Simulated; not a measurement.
A series of calculations on HfSi$_{2}$

### Relaxation

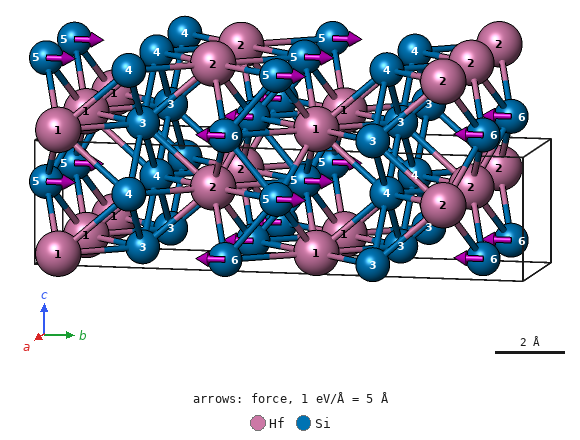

Starting geometry of solid HfSi₂ (set up in Cmcm) with the computed forces as purple arrows. Style: ball-and-stick. Shown: the conventional cell (2 times the calculation's cell), repeated 2 × 1 × 2 with one cell outlined, slightly off an axis. Lengths and directions refer to the drawn axes.

Theory: DFT LDA, scalar-relativistic, plane waves, PAW. Set-up: plane-wave cutoff 420 eV; k-point mesh 10 × 10 × 10; occupations gaussian; smearing width 0.1 eV; no spin polarisation; cell and atoms relaxed; force threshold 0.005 eV/Å; at most 80 steps.

> What follows when this structure is relaxed?

It isn't relaxed: the largest force vector, on Si atoms, is 0.18 eV/Å. The atoms end up moving mostly along the starting forces (cosine between the two patterns 0.92). The largest moves relative to the cell, 0.033 Å, are those of Si5 and Si6. Si5 goes along +b. Largest moves by element: Si 0.033 Å, Hf 0.015 Å. The drawn cell changes as follows: a 3.647 → 3.620 Å (−0.7 %), b 14.592 → 14.242 Å (−2.4 %), c 3.649 → 3.612 Å (−1.0 %); the volume changes by −4.1 %. Some distances before and after: Hf1–Hf2 3.585 → 3.486 Å, Hf1–Si5 2.692 → 2.653 Å, Hf1–Si4 2.788 → 2.748 Å, Hf1–Si6 2.946 → 2.908 Å. The space group stays Cmcm (No. 63). The energy falls by 12.5 meV per atom in 5 accepted moves (6 points after the start). Largest force component: 0.18 eV/Å at the start, 0.00064 eV/Å at the end. The pressure goes from −5.24 to −0.01 GPa. The SCF was repeated once at an unchanged geometry on a basis and grid sized afresh for the cell, which shifted the energy by 0.1 meV per atom at most.

### Relaxation

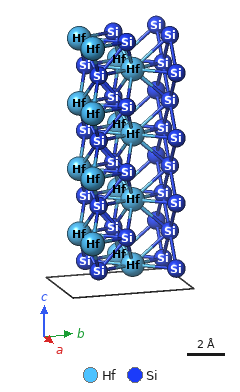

A slab of composition HfSi2 (cut from the Cmcm phase), before the relaxation. A ball-and-stick model of the 2 × 1 repeat of the cell, outlined in the plane, without the vacuum (origin shifted), seen slightly off an axis.

Case: (0 0 1) slab, atoms relaxed. The slab is the (0 0 1) face of HfSi2.

Level of theory: DFT LDA, scalar-relativistic, plane waves, PAW.

The input:
```yaml
crystal:
  lattice:
    - [3.6203540445, 0.0, 0.0]
    - [-1.8101770223, 7.1208537466, 0.0]
    - [0.0, 0.0, 27.6409559836]
  atoms:
    - { symbol: Hf, position: [0.1047018023, 0.2094036047, 0.2713364908] }
    - { symbol: Si, position: [0.7498198621, 0.4996397242, 0.2713364908] }
    - { symbol: Si, position: [0.4448858157, 0.8897716314, 0.2713364908] }
    - { symbol: Hf, position: [0.8952981977, 0.7905963953, 0.336668922] }
    - { symbol: Si, position: [0.2501801379, 0.5003602758, 0.336668922] }
    - { symbol: Si, position: [0.5551141843, 0.1102283686, 0.336668922] }
    - { symbol: Hf, position: [0.1047018023, 0.2094036047, 0.4020013532] }
    - { symbol: Si, position: [0.7498198621, 0.4996397242, 0.4020013532] }
    - { symbol: Si, position: [0.4448858157, 0.8897716314, 0.4020013532] }
    - { symbol: Hf, position: [0.8952981977, 0.7905963953, 0.4673337844] }
    - { symbol: Si, position: [0.2501801379, 0.5003602758, 0.4673337844] }
    - { symbol: Si, position: [0.5551141843, 0.1102283686, 0.4673337844] }
    - { symbol: Hf, position: [0.1047018023, 0.2094036047, 0.5326662156] }
    - { symbol: Si, position: [0.7498198621, 0.4996397242, 0.5326662156] }
    - { symbol: Si, position: [0.4448858157, 0.8897716314, 0.5326662156] }
    - { symbol: Hf, position: [0.8952981977, 0.7905963953, 0.5979986468] }
    - { symbol: Si, position: [0.2501801379, 0.5003602758, 0.5979986468] }
    - { symbol: Si, position: [0.5551141843, 0.1102283686, 0.5979986468] }
    - { symbol: Hf, position: [0.1047018023, 0.2094036047, 0.663331078] }
    - { symbol: Si, position: [0.7498198621, 0.4996397242, 0.663331078] }
    - { symbol: Si, position: [0.4448858157, 0.8897716314, 0.663331078] }
    - { symbol: Hf, position: [0.8952981977, 0.7905963953, 0.7286635092] }
    - { symbol: Si, position: [0.2501801379, 0.5003602758, 0.7286635092] }
    - { symbol: Si, position: [0.5551141843, 0.1102283686, 0.7286635092] }
basis:
  ecutwfc: 420
kpoints:
  mp_grid: { grid: [10, 5, 1] }
hamiltonian:
  xc: lda
scf:
  occupations: { method: gaussian, width: 0.1 }
output:
  forces: true
  eigenvalues: true
relax:
  adjacent_minimum: "off"
  f_tol: 0.02
  max_steps: 60
efield:
  axis: 3
  dipole_correction: true
  ramp_width: 0.04
```

Launched with:
```bash
dft run input.yaml --threads 4 --pin off --max-ram 8192MiB --backend cpu --events-out ev --progress --plain --runs-dir out
```

### What does the optimiser find from here?

Over 5 geometry steps the energy falls by 0.555 eV per cell of the calculation. The largest force component goes from 1.1 to 0.0066 eV/Å. The largest moves relative to the structure's centre, 0.25 Å, are those of Si3 and Si24. Si24 goes at 60° to the normal (+c side). By element the largest moves are Si 0.25 Å, Hf 0.09 Å. The cell stays as it was. Among the contacts that change: Hf1–Si3 2.908 → 2.727 Å, Hf19–Hf22 3.486 → 3.353 Å, Hf19–Si24 2.653 → 2.749 Å, Si20–Si23 2.557 → 2.469 Å. Bond angles that change, for instance: Hf1–Si3–Hf1 77.0° → 83.2°, Si5–Si2–Si5 90.1° → 94.3°, Hf4–Si3–Hf4 86.1° → 82.4°. Cost: 6.9 min on 4 threads of Intel(R) Xeon(R) 6975P-C (Granite Rapids), on a shared host, peak memory 3.7 GiB.

History of the run:

```tsv
step	E − E(0), meV/atom	largest force component, eV/Å
0	0.00	1.0788
1	-17.65	0.6678
2	-18.45	0.6225
3	-22.98	0.0644
4	-23.10	0.0225
5	-23.11	0.0066
```

The end point in the same view:

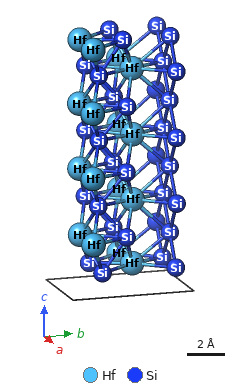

### A change

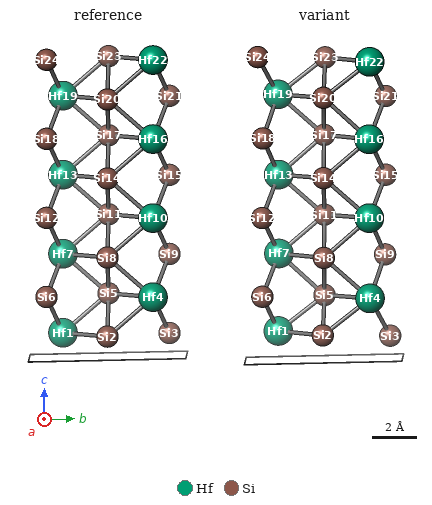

Left: a (0 0 1) slab of HfSi2 as cut from the relaxed bulk. Right: the same structure after one change, at the same scale. Style: ball-and-stick. Shown: the cell of the calculation, outlined in the plane, without the vacuum, from a free direction.

Level of theory: DFT LDA, scalar-relativistic, plane waves, PAW. Set-up: plane-wave cutoff 420 eV; occupations gaussian; smearing width 0.1 eV; no spin polarisation. The k-mesh is chosen for each cell (10×5×10, 10×5×1).

The atoms of the slab are relaxed at the bulk's in-plane cell.

And its effect?

Answer. The surface energy (mean of the two faces) falls from 1.95 to 1.77 J/m². The top spacing, between the HfSi2 and HfSi2 planes, goes from 1.81 to 1.76 Å (−2.5 %), the bottom one (HfSi2 to HfSi2) from 1.81 to 1.76 Å (−2.5 %). The top plane rumples by 0.20 Å. The lattice vectors keep their values. The largest moves relative to the structure's centre, 0.25 Å, are those of Si3 and Si24. Si3 goes at 60° to the normal (−c side). Largest moves by element: Si 0.25 Å, Hf 0.09 Å. Among the bonded contacts that change: Hf–Si 2.908 → 2.727 to 2.918 Å, Hf–Si 2.653 → 2.597 to 2.749 Å, Si–Si 2.557 → 2.469 to 2.599 Å, Hf–Si 2.748 → 2.673 to 2.808 Å.
